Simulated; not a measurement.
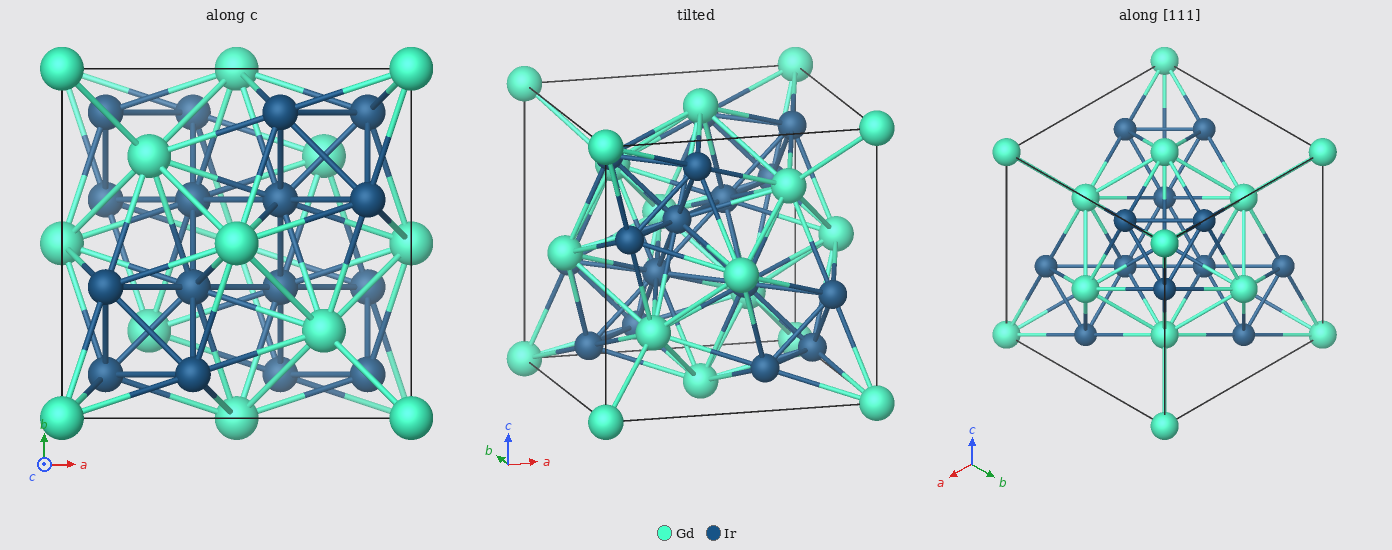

Crystal structure, ball-and-stick style, seen along the c axis, slightly off an axis and along [111]. Atoms at the boundary of the conventional unit cell (the box) are drawn once for each face, edge or corner they touch.

Read off the composition.

GdIr₂. The cell holds 8 Gd, 16 Ir, counting shared atoms by their share.

To which lattice type does it belong?

Face-centred cubic.

What is the Hermann-Mauguin symbol of the space group?

Fd-3m (No. 227), with Gd on 8a and Ir on 16d.

Which known structure type is this?

Cubic Laves phase (C15, MgCu₂ type).

How many neighbours does Ir have, and of what kind?

Six Gd and six Ir.

What kind of network do the bonds form?

The bonds build a three-dimensional framework.

Note that this is a structure as deposited in the Crystallography Open Database, and that it hasn't been relaxed. It was run through an electronic-structure code as a DFT input.

At this level of theory the cell isn't at rest (compressed, at 5 GPa), so its distances can differ from those at equilibrium, the more so the softer the solid.

Timing: the run behind this (6 atoms in its input) took 4 min of wall time on one thread of Intel Xeon Platinum 8488C (Sapphire Rapids). The command was `dft run input.yaml --threads 1 --pin off --max-ram 2560MiB --backend cpu --events-out ev --progress --plain --runs-dir out`. The host was shared, so the time is rough. The program was a development build.
